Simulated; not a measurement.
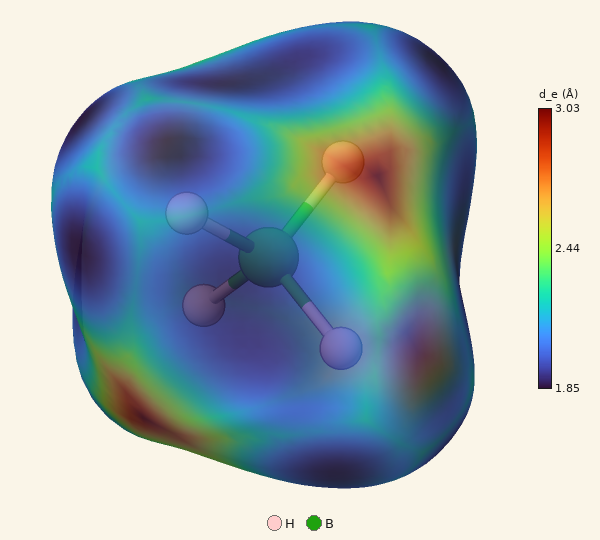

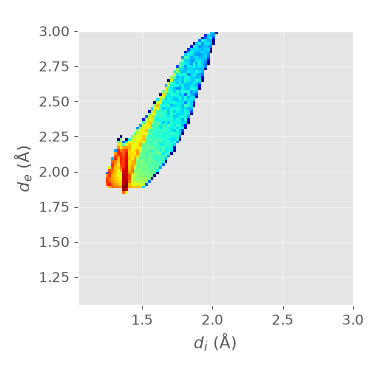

Hirshfeld surface computed for one BH4 unit (covalently bonded non-metal atoms) in CsBH4 (F-43m), coloured by d_e. The second picture is its fingerprint plot, coloured by area on a logarithmic scale (blue little, red much).

The surface is where the fragment's share of the procrystal density (the sum of the densities of spherically averaged neutral Hartree-Fock atoms) equals one half. d_i and d_e are the distances from the surface to the nearest nucleus inside and outside. From Rb on the atoms have core potentials, so only their outer electrons count. X–H bonds are as in the structure, not normalised.

The cell is taken from coordinates from a relaxation with DFT PBE, scalar-relativistic, plane waves, PAW.

```
Cs B H
1.0
     7.41876    0.00000    0.00000
     0.00000    7.41876    0.00000
     0.00000    0.00000    7.41876
Cs B H
4 4 16
Direct
  0.00000 0.00000 0.00000
  0.00000 0.50000 0.50000
  0.50000 0.00000 0.50000
  0.50000 0.50000 0.00000
  0.50000 0.00000 0.00000
  0.50000 0.50000 0.50000
  0.00000 0.00000 0.50000
  0.00000 0.50000 0.00000
  0.09592 0.40408 0.09592
  0.59592 0.09592 0.90408
  0.90408 0.40408 0.90408
  0.40408 0.09592 0.09592
  0.09592 0.90408 0.59592
  0.59592 0.59592 0.40408
  0.90408 0.90408 0.40408
  0.40408 0.59592 0.59592
  0.59592 0.40408 0.59592
  0.09592 0.09592 0.40408
  0.40408 0.40408 0.40408
  0.90408 0.09592 0.59592
  0.59592 0.90408 0.09592
  0.09592 0.59592 0.90408
  0.40408 0.90408 0.90408
  0.90408 0.59592 0.09592
```

Question: What is the shortest distance from the fragment to an atom outside it?

Answer: H–Cs, 3.16 Å.

Question: How is the surface shared among contacts (nearest atom inside ··· nearest atom outside)?

Answer: H···Cs 58 %, H···H 42 %. The surface faces 18 neighbours with more than 2 % of its area each: 12 H + 6 Cs.

Question: Give the size and shape of the surface.

Answer: It encloses about 43.3 Å³, has an area of about 63 Å² and a globularity of 0.94 (1 for a sphere).

Question: Where does the fingerprint reach closest to the origin?

Answer: The smallest d_i + d_e is about 3.2 Å, which belongs to the shortest contact, H···Cs at 3.16 Å; d_e runs from 1.85 to 3.03 Å.

Cost: the PBE cell relaxation behind this (6 atoms in its input) took 14 s on one thread of Intel Xeon Platinum 8375C (Ice Lake). Launch command: `dft run input.yaml --threads 1 --pin off --max-ram 2048MiB --backend cpu --events-out ev --progress --plain --runs-dir out`. The host was shared with other jobs. The program was a development build.
